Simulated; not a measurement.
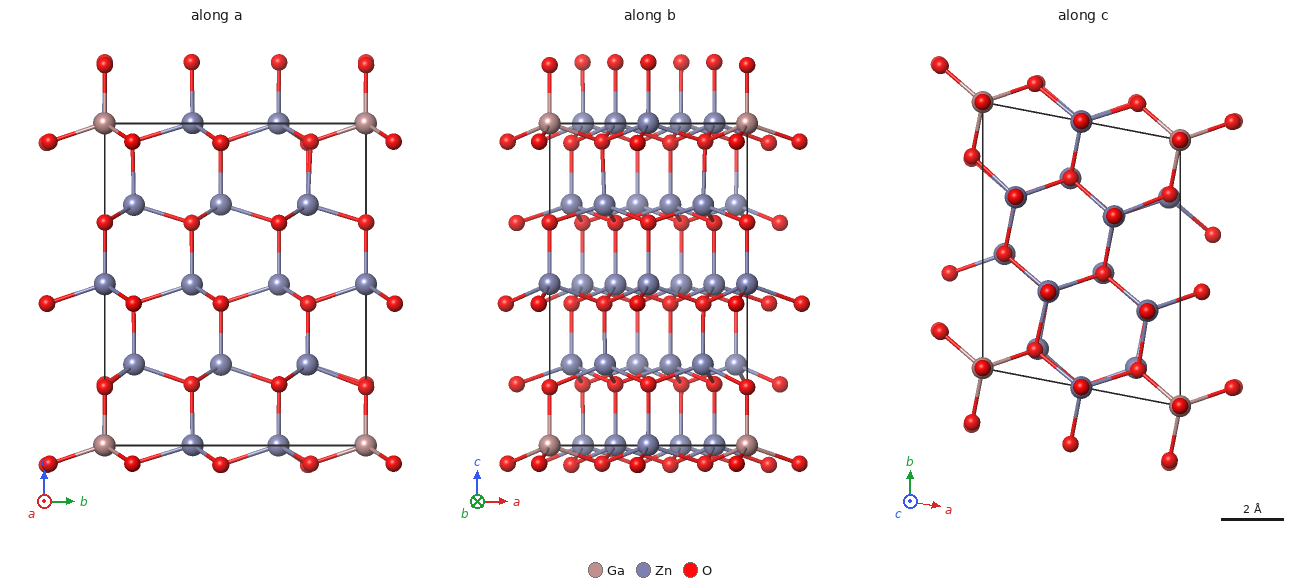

We look at a ball-and-stick model of the crystal along the a axis, along the b axis and along the c axis. One cell (the run's own, in a reduced setting) is outlined, and atoms on its boundary appear in each equivalent place. A few atoms beyond the faces are included.

The cell is given by a = 6.50 Å, b = 8.60 Å, c = 10.41 Å, α = 90.00°, β = 90.00°, γ = 100.89°.

The composition is Zn23GaO24.

Q: To which atoms is each Zn bonded?

A: Each Zn has four O in a tetrahedral arrangement at about 2.0 Å.

Q: To which atoms is each Ga bonded?

A: Each Ga has four O in a tetrahedral arrangement at about 1.9 Å.

Q: What is the topology of the bonding, in broad terms?

A: The bonds build a three-dimensional framework.

The structure was taken from a measured structure from the Crystallography Open Database, repeated into a supercell with a point defect put in. The atoms were relaxed in a fixed cell with DFT, PBE, plane-wave PAW, scalar-relativistic, frozen cores.

At this level of theory the cell isn't at rest (compressed, at 5 GPa), so its distances can differ from those at equilibrium, the more so the softer the solid.

The run behind this (48 atoms in its input) took 2.4 min on 4 threads of AMD EPYC 9R45 (Zen 5), with a peak memory of 4.9 GiB. The command was `dft run input.yaml --threads 4 --pin off --max-ram 8192MiB --backend cpu --events-out ev --progress --plain --runs-dir out`. The host was shared, so the time is rough. The program was a development build.
